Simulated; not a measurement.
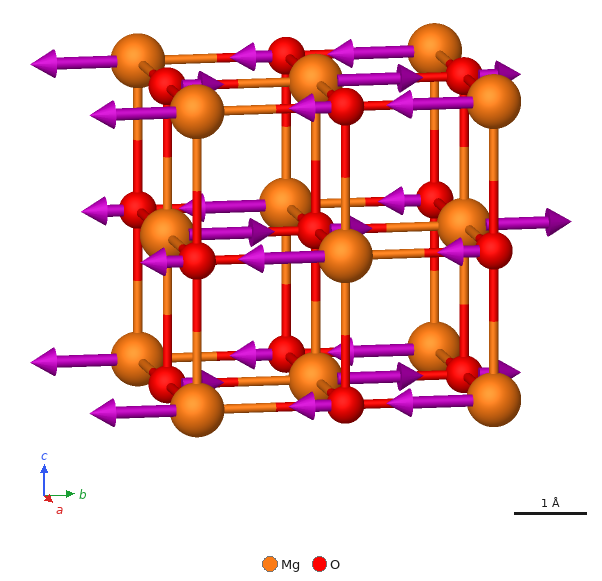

The lowest mode of crystalline MgO, space group Fm-3m (No. 225), at the zone centre of a doubled cell. The purple arrows are the displacements of the atoms (eigenvector over the root of the mass), of arbitrary overall length and sign. The picture is a ball-and-stick view of the conventional cell (2 times the calculation's cell), seen slightly off an axis. Lengths and directions refer to the drawn axes.

The calculation used an electronic-structure code, DFT PBE, scalar-relativistic, plane waves, PAW. Settings: plane-wave cutoff 420 eV; k-point mesh 8 × 8 × 6; occupations gaussian; smearing width 0.05 eV; no spin polarisation.

Frequencies are those without the non-analytic (LO–TO) term.

> Is this crystal at a minimum with respect to the drawn distortion?

Yes: this softest mode has a real frequency, and so have all others here. That speaks for this wave vector alone: the rest of the zone wasn't checked in this run. This is a doubly degenerate mode (one member of the set is drawn) at 8.38 THz, the lowest level (the three translations aside). All motion is along b; atoms of one kind move against one another, with no net shift of any sublattice; it mainly bends the Mg–O bonds; the kinetic energy is shared as Mg 86 %, O 14 %. It changes sign from one half of the doubled cell to the other: it belongs to the zone boundary, q = (0, 1/2, 1/2) in the reciprocal vectors of the undoubled cell.

Time and hardware: a run of the PBE phonon calculation behind this needed 6 s of wall time on 2 threads of virtual AMD Turin (Zen 5), with a peak memory of 0.44 GiB. The command was `dft run input.yaml --threads 2 --pin off --max-ram 5120MiB --backend cpu --events-out ev --progress --plain --runs-dir out`. The host was shared, so the time is rough. The program was a development build.
